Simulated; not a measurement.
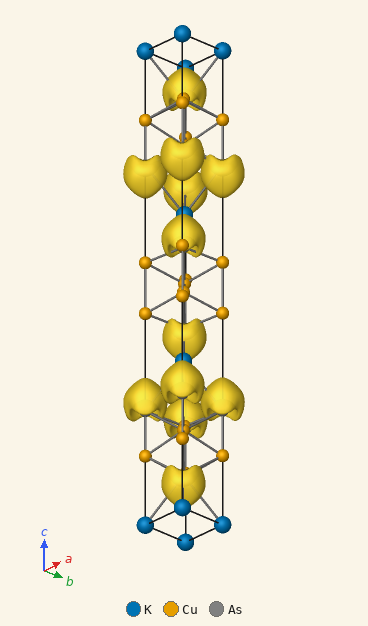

KCu4As2. Isosurface of the ELF at 0.6 (yellow), seen at an oblique angle. Core shells and regions of very low density are left out. Sticks mark near contacts.

Space group R-3m; a cell that goes back to a database of computed crystals (as listed there, or changed since), not necessarily the ambient phase; started from the database_166 prototype, which need not be the ambient phase; computed without spin polarisation.

All numbers below come from DFT PBE, scalar-relativistic, plane waves, PAW.

In a PAW calculation such maps are meaningful between the atoms, not at the nuclei.

### Where are the electrons localised?

The surface consists of six regions wrapped around As (the valence shell of each), counted in one cell of 21 atoms. Regions shared between cells count once. Profiles from the grid: Cu–As (2.45 Å): the ELF is about 0.45 at the midpoint. Cu–Cu (2.54 Å): the ELF is about 0.20 at the midpoint: no localised pair shows between them.

### Does the calculation make it a metal, or give it a gap?

It is gapless in this calculation (a metal or semimetal).

Cost: the PBE cell relaxation behind this (7 atoms in its input) took 13 min on one thread of Arm Neoverse V1, with a peak memory of 1.3 GiB. Launch command: `dft run input.yaml --threads 1 --pin off --max-ram 2560MiB --backend cpu --events-out ev --progress --plain --runs-dir out`. The host was shared, so the time is rough. The program was a development build.
